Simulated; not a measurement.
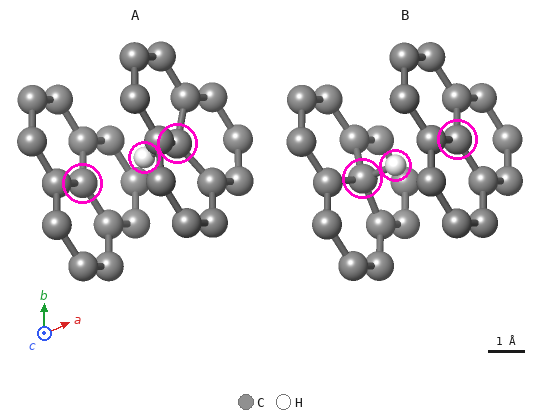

The two relaxed end points of a path for a defect cell of composition HC32 (33 atoms in the cell). A ball-and-stick model of the atoms within 3.9 Å of the middle of the path, seen along the c axis. The atoms that move most are ringed. Bonds to atoms that aren't drawn are left out.

Theory: DFT PBE+D3(BJ), scalar-relativistic, plane waves, PAW.

Settings: plane-wave cutoff 420 eV; k-point mesh 4 × 4 × 4; Gaussian smearing 0.1 eV; 5 movable images; climbing image.

**Predict the minimum-energy path and its barrier.**

The two ends have the same energy, and the highest point, image 3, lies 0.48 eV above the start. The H atom travels furthest, 0.65 Å from end to end, along −a, on a straight line. It doesn't move alone: C (0.35 Å), C (0.35 Å) move with it. Breaking: C–H (1.13 → 2.13 Å). Forming: C–H (2.13 → 1.13 Å). The band is converged.

Energies of the converged images:

```csv
image,path (Å),E (eV)
0,0.00,0.000
1,0.21,0.032
2,0.42,0.216
3,0.63,0.476
4,0.83,0.216
5,1.04,0.032
6,1.25,0.000
```

The geometry at the top of the path:

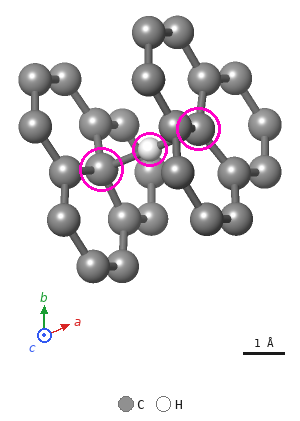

Limits of the set-up: the periodic images lie only 7.1 Å apart, so the values are limited by the cell's size.

Time and hardware: a run of the PBE+D3(BJ) path search behind this (33 atoms in its input) took 9.1 min of wall time on 4 threads of Intel Xeon Platinum 8488C (Sapphire Rapids), with a peak memory of 3.7 GiB. The command was `dft run input.yaml --threads 4 --pin off --max-ram 8192MiB --backend cpu --events-out ev --progress --plain --runs-dir out`. The host was shared with other jobs. The program was a development build.
